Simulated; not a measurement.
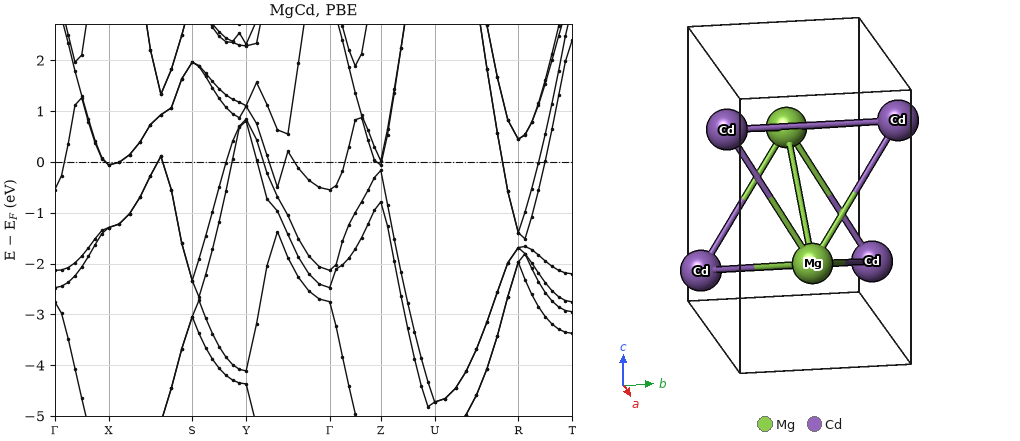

Write a caption that states what the plot shows.

Band structure of MgCd, space group Pmma (No. 51), 4 atoms in the cell, beside the structure. Level of theory: DFT, PBE, all-electron PAW with datasets made for the crystal, scalar-relativistic, no spin polarisation, 7×11×7 k mesh, 240 eV cutoff. Energies are counted from the Fermi level. The path runs straight from each named point to the next.

A metal: 4 bands cross the Fermi level along this path. Bands cross the Fermi level on every line of the path. At T the nearest levels lie 2.20 eV below and 2.39 eV above the Fermi level.

The run behind this (4 atoms in its input) needed 26 s of wall time on one thread of Arm Neoverse V1, with a peak memory of 0.56 GiB. The host was shared, so the time is rough. The program was a development build.
